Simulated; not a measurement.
# Hf: geometry relaxation

System: Hf (Im-3m, 1 atom in the cell).
Method: DFT PBEsol, scalar-relativistic, plane waves, PAW, no spin polarisation.

The structure derives from an entry of the Crystallography Open Database.

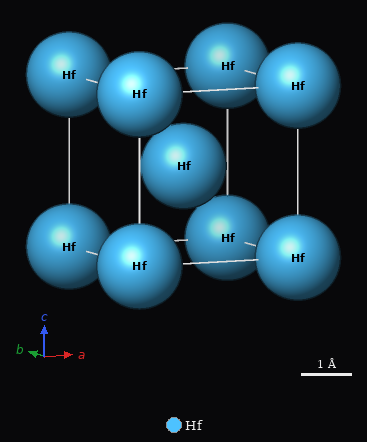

*The structure as given in the input (spheres-only view of the cell 2 times as large as that of the calculation, set on its symmetry axes, seen at an oblique angle).*

Summary

| quantity | value |
| --- | --- |
| outcome | converged |
| space group (tolerance 0.01 Å) | Im-3m (229) |
| electrons treated | 26 |
| free energy | −15597.8651 eV |
| Fermi energy | 20.518 eV |
| gap on the k-point mesh | none (metallic) |
| pressure | 0.00 GPa |
| final volume | 21.27 Å³ |
| largest force (length of the vector) at the end | under 0.001 eV/Å |
| final cell | a = 3.023 Å, b = 3.023 Å, c = 3.023 Å, α = 109.47°, β = 109.47°, γ = 109.47° |
| hardware | 1 thread of Intel Xeon @ 2.50GHz (Skylake/Cascade Lake), 189 GiB of memory available, shared host |
| wall time | 31 s |
| peak memory | 0.38 GiB |

Notes

Spin–orbit coupling is left out, which matters for Hf.

The input
```yaml
crystal:
  lattice:
    - [-1.7464154675, 1.7464154675, 1.7464154675]
    - [1.7464154675, -1.7464154675, 1.7464154675]
    - [1.7464154675, 1.7464154675, -1.7464154675]
  atoms:
    - { symbol: Hf, position: [0.0, 0.0, 0.0] }
basis:
  ecutwfc: 420
kpoints:
  mp_grid: { grid: [16, 16, 16] }
hamiltonian:
  xc: pbesol
scf:
  occupations: { method: gaussian, width: 0.1 }
output:
  forces: true
  stress: true
  eigenvalues: true
  write_density: true
  write_potential: true
  elf: true
  volumetric_format: npy
relax:
  adjacent_minimum: "off"
  f_tol: 0.005
  max_steps: 80
  cell: { stress_tol: 0.05 }
```

Run as:
```bash
dft run input.yaml --threads 1 --pin off --max-ram 2560MiB --backend cpu --events-out ev --progress --plain --runs-dir out
```

Log
```
Engine: dft, x86_64-unknown-linux-gnu
Pseudopotentials: kind: paw
Pseudopotential: Hf, paw, valence charge 26, recommended cutoff 420 eV (normal), Hf.paw
Functional definition: PBEsol
  exchange = pbesol_x
  correlation = pbesol_c
Crystal: 1 atoms, lattice volume = 21.306 Å³
Basis set: ecut = 420 eV, 429 PW (Γ), exchange–correlation on 48×48×48 points (8 copies of the dense FFT grid, shifted against one another)
Bands: 17, of which v1, the nominal top of the filled ones, is band 13 counted from 1 (12 counted from 0)
Symmetry: 48 space group operations
Space group: Im-3m (ITA 229), of the structure as read, at distance tolerance 2.8e-5 Å
k-points: 145 of 4096
Non-local potential: Hf, projectors of the file, l = 0: 3, l = 1: 2, l = 2: 2, l = 3: 3
PAW form: soft (Blöchl's): semilocal exchange-correlation on the pseudo side does not see the compensation charge
PAW frozen core: Hf, regenerated for the run's functional, and the local potential with it (the file was generated under x = pbe(κ = 0.804, μ = 0.2195149727645171), c = pbe(β = 0.06672455060314922))
PAW one-centre angular grid: Hf, 590 points (default); XC on 64 Gauss nodes
Initial density: superposition of atomic densities (neutral atoms: chi_scale 0, normalization atom), corrected by the library's trained network
Initial wavefunctions: pseudopotential atomic-orbital guess
Functional: x = pbesol(κ = 0.804, μ = 0.12345679012345678), c = pbesol(β = 0.046)
SCF iter   1: F=—  HF=-15597.865346 eV  |F-HF|=—  |Δ(HF+E_count)|=         —  Δρ=3.59e-3  dr2=1.50e-3  ethr=1.77e-3  ⟨swp⟩=5.1  Hψ=10554  notcnv=0
preconditioner: auto → Kerker (q_TF=auto, 2.820 Å⁻¹)  [metal: Δε(μ)=0.014 eV  Ē_g=18.512 eV  σ=0.100 eV  W_gap=0.08  n_scr=12 (ndim 8)  ℏωp=39.4 eV  f_vac=0.000  D(μ)=1.43/eV (n_scr^D=12)]
SCF iter   2: F=—  HF=-15597.865139 eV  |F-HF|=—  |Δ(HF+E_count)|=   2.07e-4  Δρ=2.03e-3  dr2=5.16e-4  ethr=5.76e-6  ⟨swp⟩=2.5  Hψ=5346  notcnv=0
SCF iter   3: F=—  HF=-15597.865159 eV  |F-HF|=—  |Δ(HF+E_count)|=   2.03e-5  Δρ=8.44e-4  dr2=9.34e-5  ethr=1.98e-6  ⟨swp⟩=2.0  Hψ=3464  notcnv=0
SCF iter   4: F=—  HF=-15597.865084 eV  |F-HF|=—  |Δ(HF+E_count)|=   7.57e-5  Δρ=2.23e-4  dr2=7.25e-6  ethr=3.59e-7  ⟨swp⟩=2.0  Hψ=4267  notcnv=0
SCF iter   5: F=—  HF=-15597.865087 eV  |F-HF|=—  |Δ(HF+E_count)|=   3.83e-6  Δρ=3.07e-5  dr2=2.13e-7  ethr=2.79e-8  ⟨swp⟩=2.0  Hψ=4233  notcnv=0
SCF iter   6: F=—  HF=-15597.865087 eV  |F-HF|=—  |Δ(HF+E_count)|=   3.05e-7  Δρ=9.54e-6  dr2=1.04e-8  ethr=3.85e-10  ⟨swp⟩=10.2  Hψ=19666  notcnv=0
SCF iter   7: F=-15597.865087 eV  HF=-15597.865087 eV  |F-HF|=2.49e-8  |Δ(HF+E_count)|=   2.72e-8  Δρ=3.11e-6  dr2=1.14e-9  ethr=4.00e-11  ⟨swp⟩=8.0  Hψ=15305  notcnv=0
SCF 1 converged in 7 iterations: F = -15597.865087 eV  dr2 = 1.14e-9
  greatest PAW one-centre occupation: 0.998 electrons in one spin orbital (limit 2), on the Hf atom at site 0 (counted from 0), in its partial waves of l = 0
relax step   1: F+E_penalty+E_count = -15597.86508711 eV  Δ(F+E_penalty+E_count) = +0.000e0 eV  max|allowed force component| = 0.000e0 eV/Å  Δτ_max = 0.0000 Å  P = -0.201 GPa  Ω = 21.306 Å³  (7 SCF iters, dr2 threshold 1.00e-7 eV, accepted)
Crystal: 1 atoms, lattice volume = 21.219 Å³
Basis set: ecut = 420 eV, 381 PW (Γ), exchange–correlation on 48×48×48 points (8 copies of the dense FFT grid, shifted against one another)
Initial density: handed on by an earlier stage of this run
Initial wavefunctions: those handed on with the density
iter 1 solved again at ethr=2.07e-9 eV; its pass at ethr=3.10e-3 eV (dr2=5.39e-7 eV) is discarded
SCF iter   1: F=—  HF=-15597.865097 eV  |F-HF|=—  |Δ(HF+E_count)|=         —  Δρ=1.30e-4  dr2=1.41e-6  ethr=2.07e-9  ⟨swp⟩=3.1  Hψ=14508  notcnv=0
eigensolver tolerance schedule calibrated: the retry pair's looser diagonalisation under-reported the residual by θ = 0.62 (0.10/decade); ethr = c·dr2/N_el runs at the constant in force after the calibration composes with the one it found (an armed cap, an earlier calibration), c = 1.0e-1
preconditioner: auto → Kerker (q_TF=auto, 2.822 Å⁻¹)  [metal: Δε(μ)=0.026 eV  Ē_g=18.549 eV  σ=0.100 eV  W_gap=0.14  n_scr=12 (ndim 8)  ℏωp=39.5 eV  f_vac=0.000  D(μ)=1.44/eV (n_scr^D=12)]
SCF iter   2: F=—  HF=-15597.865097 eV  |F-HF|=—  |Δ(HF+E_count)|=   2.76e-7  Δρ=5.37e-5  dr2=2.61e-7  ethr=2.07e-9  ⟨swp⟩=2.0  Hψ=4352  notcnv=0
SCF iter   3: F=—  HF=-15597.865097 eV  |F-HF|=—  |Δ(HF+E_count)|=   4.53e-8  Δρ=2.84e-5  dr2=7.98e-8  ethr=3.84e-10  ⟨swp⟩=8.7  Hψ=16373  notcnv=0
SCF iter   4: F=-15597.865097 eV  HF=-15597.865097 eV  |F-HF|=1.36e-8  |Δ(HF+E_count)|=   1.86e-8  Δρ=1.06e-5  dr2=2.20e-8  ethr=3.06e-10  ⟨swp⟩=8.0  Hψ=15348  notcnv=0
SCF 2 converged in 4 iterations: F = -15597.865097 eV  dr2 = 2.20e-8
relax step   2: F+E_penalty+E_count = -15597.86509703 eV  Δ(F+E_penalty+E_count) = -9.925e-6 eV  max|allowed force component| = 0.000e0 eV/Å  Δτ_max = 0.0000 Å  P = +0.237 GPa  Ω = 21.219 Å³  energy of the carried Pulay correction = +1.957e-5 eV  (4 SCF iters, dr2 threshold 1.00e-7 eV, rejected (line search))
Crystal: 1 atoms, lattice volume = 21.266 Å³
iter 1 solved again at ethr=3.38e-10 eV; its pass at ethr=3.10e-3 eV (dr2=8.79e-8 eV) is discarded
SCF iter   1: F=—  HF=-15597.865121 eV  |F-HF|=—  |Δ(HF+E_count)|=         —  Δρ=7.44e-5  dr2=4.96e-7  ethr=3.38e-10  ⟨swp⟩=3.2  Hψ=15002  notcnv=0
eigensolver tolerance schedule calibrated: the retry pair's looser diagonalisation under-reported the residual by θ = 0.82 (0.12/decade); ethr = c·dr2/N_el runs at the constant in force after the calibration composes with the one it found (an armed cap, an earlier calibration), c = 7.2e-2
preconditioner: auto → Kerker (q_TF=auto, 2.821 Å⁻¹)  [metal: Δε(μ)=0.013 eV  Ē_g=18.549 eV  σ=0.100 eV  W_gap=0.08  n_scr=12 (ndim 8)  ℏωp=39.4 eV  f_vac=0.000  D(μ)=1.43/eV (n_scr^D=12)]
SCF iter   2: F=—  HF=-15597.865121 eV  |F-HF|=—  |Δ(HF+E_count)|=   5.86e-8  Δρ=2.74e-5  dr2=5.91e-8  ethr=3.38e-10  ⟨swp⟩=2.1  Hψ=4384  notcnv=0
SCF iter   3: F=—  HF=-15597.865121 eV  |F-HF|=—  |Δ(HF+E_count)|=   2.33e-8  Δρ=1.52e-5  dr2=1.88e-8  ethr=1.63e-10  ⟨swp⟩=2.0  Hψ=4067  notcnv=0
SCF iter   4: F=—  HF=-15597.865121 eV  |F-HF|=—  |Δ(HF+E_count)|=   9.23e-9  Δρ=4.92e-6  dr2=4.00e-9  ethr=5.19e-11  ⟨swp⟩=2.0  Hψ=4349  notcnv=0
SCF iter   5: F=—  HF=-15597.865121 eV  |F-HF|=—  |Δ(HF+E_count)|=  5.18e-10  Δρ=8.48e-7  dr2=1.73e-10  ethr=1.10e-11  ⟨swp⟩=2.2  Hψ=4335  notcnv=0
SCF iter   6: F=—  HF=-15597.865121 eV  |F-HF|=—  |Δ(HF+E_count)|=  6.91e-11  Δρ=2.27e-7  dr2=1.20e-11  ethr=1.00e-12  ⟨swp⟩=2.0  Hψ=4351  notcnv=0
SCF iter   7: F=-15597.865121 eV  HF=-15597.865121 eV  |F-HF|=3.64e-12  |Δ(HF+E_count)|=  1.82e-12  Δρ=2.75e-8  dr2=1.04e-13  ethr=1.00e-12  ⟨swp⟩=5.5  Hψ=10910  notcnv=0
SCF 3 converged in 7 iterations: F = -15597.865121 eV  dr2 = 1.04e-13
relax step   3: F+E_penalty+E_count = -15597.86512111 eV  Δ(F+E_penalty+E_count) = -3.400e-5 eV  max|allowed force component| = 0.000e0 eV/Å  Δτ_max = 0.0000 Å  P = -0.000 GPa  Ω = 21.266 Å³  energy of the carried Pulay correction = +8.980e-6 eV  (7 SCF iters, accepted)
Initial wavefunctions: pseudopotential atomic-orbital guess (no wavefunctions were taken with the density)
iter 1 solved again at ethr=7.31e-10 eV; its pass at ethr=3.10e-3 eV (dr2=1.90e-7 eV) is discarded
SCF iter   1: F=—  HF=-15597.865112 eV  |F-HF|=—  |Δ(HF+E_count)|=         —  Δρ=2.10e-6  dr2=1.25e-10  ethr=7.31e-10  ⟨swp⟩=4.3  Hψ=19957  notcnv=0
preconditioner: auto → Kerker (q_TF=auto, 2.821 Å⁻¹)  [metal: Δε(μ)=0.013 eV  Ē_g=18.547 eV  σ=0.100 eV  W_gap=0.07  n_scr=12 (ndim 8)  ℏωp=39.4 eV  f_vac=0.000  D(μ)=1.43/eV (n_scr^D=12)]
SCF iter   2: F=—  HF=-15597.865112 eV  |F-HF|=—  |Δ(HF+E_count)|=   2.82e-7  Δρ=1.70e-6  dr2=3.21e-10  ethr=1.00e-12  ⟨swp⟩=3.1  Hψ=5311  notcnv=0
SCF iter   3: F=—  HF=-15597.865112 eV  |F-HF|=—  |Δ(HF+E_count)|=  1.38e-10  Δρ=9.42e-7  dr2=7.65e-11  ethr=1.00e-12  ⟨swp⟩=2.0  Hψ=4111  notcnv=0
SCF iter   4: F=-15597.865112 eV  HF=-15597.865112 eV  |F-HF|=5.46e-12  |Δ(HF+E_count)|=  1.82e-11  Δρ=4.84e-8  dr2=2.79e-13  ethr=1.00e-12  ⟨swp⟩=5.0  Hψ=12316  notcnv=0
SCF 4 converged in 4 iterations: F = -15597.865112 eV  dr2 = 2.79e-13
relax step   4: F+E_penalty+E_count = -15597.86511203 eV  Δ(F+E_penalty+E_count) = +9.071e-6 eV  max|allowed force component| = 0.000e0 eV/Å  Δτ_max = 0.0000 Å  P = -0.000 GPa  Ω = 21.266 Å³  stress off target by 1.92e-4 GPa  SCF on the basis re-selected at this cell (its energy is not comparable with the rows above)  (4 SCF iters)
```

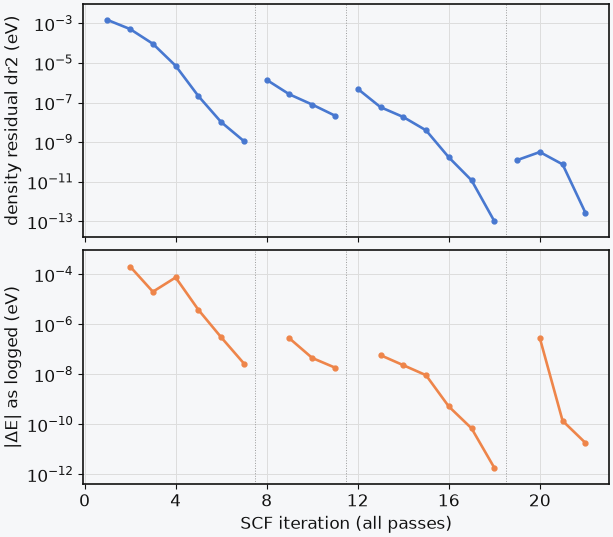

*Convergence of the self-consistent field: density residual dr2 and size of the energy change against the SCF iteration. The dotted lines part the SCF passes of the relaxation: geometry steps, rejected trials and re-solves on a re-selected basis.*

The passes take 7, 4, 7 and 4 iterations.

```
basis re-selected at this cell: Δ(F+E_penalty+E_count) = +9.071e-6 eV, ΔP = +0.000 GPa vs the last step (what re-selecting the basis moved, of the pressure what is left beyond the Pulay correction that the steps carried, after the strain that the cell walked since its last selection, with what the two solves' SCF thresholds leave and, on support functions, any second-order correction that the steps lacked; it is no measure of the basis error at this ecutwfc). This SCF's stress stands 1.92e-4 GPa from its target on what of the cell is left free (relax.cell.stress_tol is 5.00e-2 GPa) and its largest allowed force component is 0.00e0 eV/Å (relax.f_tol is 5.00e-3 eV/Å): within both
SCF converged after 4 iterations
Free energy (F): -15597.865112 eV
Harris-Foulkes:  -15597.865112 eV  (|F-HF|=5.46e-12)
Internal energy: -15597.857954 eV  (E = F + TS)
E sigma→0 (E₀):  -15597.861533 eV
Entropy (-TS):   -0.007158 eV (-7.158 meV/atom)
Fermi energy:    20.517683 eV
--- Per-component energies (eV) ---
  E_band       = 65.231711
  E_kinetic    = 426.648488
  E_local      = -4939.564839  (includes V_loc(G=0)·N_el)
  E_nonlocal   = -1238.628398
  E_hartree    = 2332.616527
  E_xc         = -298.319660
  E_vxc        = -266.736476  (∫ρ·V_xc dr)
  E_paw        = -6807.615912  (= ΣΔE_a)
  E_vpaw       = 1418.279843  (= ΣTr[D̂ρ^β])
  E_aug_tail   = -0.000001  (compensation charges beyond the density's cutoff)
  E_ewald      = -5074.245250
  E_core_change = 1.251092  (= ΣΔE_core)
  E_smearing   = -0.007158  (= −TS)
  E_closure    = 0.000000  (closes the sum)
  Σ components = -15597.865112   (vs F -15597.865112, Δ=0.00e0)
--- Forces (eV/Å), atoms counted from 1 ---
  atom   1  Hf     0.00000000    -0.00000000     0.00000000
  max |Σ_I F_I| component: 3.21e-29 eV/Å
--- Stress (GPa, compression-positive) ---
       -0.000192      -0.000000      -0.000000
       -0.000000      -0.000192       0.000000
       -0.000000       0.000000      -0.000192
  P = ⅓ Tr σ = -0.0002 GPa (-0.002 kbar)
--- Band table (eV; the first three rows and the last of 145) ---
  k-point 0: bands = ["-40.8595", "-9.0757", "-9.0757", "-9.0757", "9.1768", "9.1768", "9.1768", "9.2622", "9.2622", "9.2622", "9.2977", "13.3240", "22.0509", "22.0509", "22.0509", "24.9941", "24.9941"]
  k-point 1: bands = ["-40.8563", "-9.1158", "-9.0880", "-9.0759", "9.1778", "9.1791", "9.1791", "9.2599", "9.2614", "9.2614", "9.2945", "13.4780", "21.9423", "22.0119", "22.2048", "24.8138", "24.9926"]
  k-point 2: bands = ["-40.8470", "-9.2286", "-9.1230", "-9.0766", "9.1807", "9.1859", "9.1860", "9.2537", "9.2582", "9.2592", "9.2869", "13.9222", "21.6506", "21.8424", "22.6604", "24.4853", "25.0009"]
  k-point 144: bands = ["-40.7096", "-9.7544", "-9.7544", "-9.7544", "9.1585", "9.2145", "9.2145", "9.2145", "9.2725", "9.2725", "9.2725", "17.7184", "17.7184", "27.6722", "27.6722", "27.6722", "28.1544"]
--- Relaxed structure (3 steps of the walk, 2 accepted, 1 SCFs on fresh bases) ---
  F+E_penalty+E_count = -15597.86511203 eV   max|allowed force component| = 0.000e0 eV/Å   (the final SCF, on the basis selected at the relaxed cell)
  cell:  # Å, volume = 21.2662 Å³
    - [-1.7453276386986536, 1.7453276386986536, 1.7453276386986536]
    - [1.7453276386986536, -1.7453276386986536, 1.7453276386986536]
    - [1.7453276386986536, 1.7453276386986536, -1.7453276386986536]
  atoms:
    - { symbol: Hf, position: [0.0, 0.0, 0.0] }
```

Trajectory as extended XYZ (Å, eV, eV/Å), 4 frames, from step=1 to step=4
```
1
Lattice="-1.7464 1.7464 1.7464 1.7464 -1.7464 1.7464 1.7464 1.7464 -1.7464" Properties=species:S:1:pos:R:3:forces:R:3 step=1 energy=-15597.86509 pressure_GPa=-0.20
Hf    0.0000    0.0000    0.0000    0.0000   0.0000   0.0000
1
Lattice="-1.7440 1.7440 1.7440 1.7440 -1.7440 1.7440 1.7440 1.7440 -1.7440" Properties=species:S:1:pos:R:3:forces:R:3 step=2 energy=-15597.86510 pressure_GPa=0.24 accepted=F
Hf    0.0000    0.0000    0.0000    0.0000   0.0000   0.0000
1
Lattice="-1.7453 1.7453 1.7453 1.7453 -1.7453 1.7453 1.7453 1.7453 -1.7453" Properties=species:S:1:pos:R:3:forces:R:3 step=3 energy=-15597.86512 pressure_GPa=-0.00
Hf    0.0000    0.0000    0.0000    0.0000   0.0000   0.0000
1
Lattice="-1.7453 1.7453 1.7453 1.7453 -1.7453 1.7453 1.7453 1.7453 -1.7453" Properties=species:S:1:pos:R:3:forces:R:3 step=4 energy=-15597.86511 pressure_GPa=-0.00
Hf    0.0000    0.0000    0.0000    0.0000   0.0000   0.0000
```

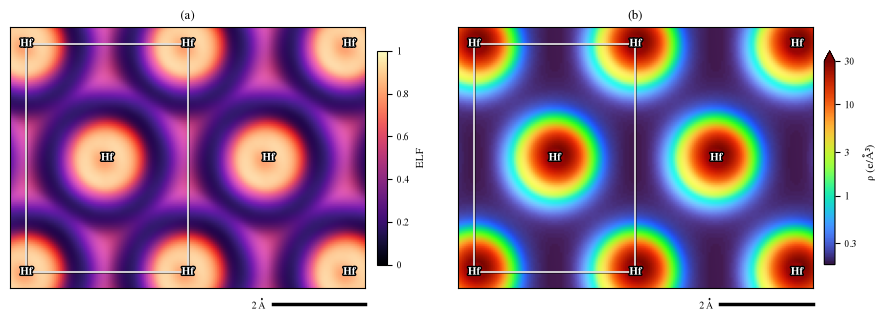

*(a) ELF; (b) valence electron density on the (110) plane of the conventional cell.*

Atoms in the plane: Hf. Hf–Hf (3.02 Å): the density is about 0.21 e/Å³ at the midpoint; the ELF is about 0.20 at the midpoint (no localised pair between them). Away from the nuclei the density in this plane falls to 0.18 e/Å³ at its lowest. The strong features right at Hf lie inside the PAW spheres (semicore, d or f shells) and say nothing about bonding. In a PAW calculation such maps are meaningful between the atoms, not at the nuclei.

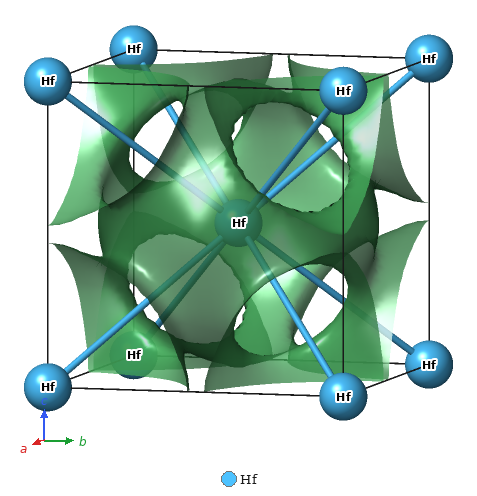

*Isosurface of the ELF at 0.4 (green), seen slightly off an axis. Core shells and regions of very low density are left out. Sticks mark near contacts. The outline is the cell set on symmetry axes.*

Values along some short contacts: Hf–Hf (3.02 Å): the ELF is about 0.20 at the midpoint (no localised pair between them).
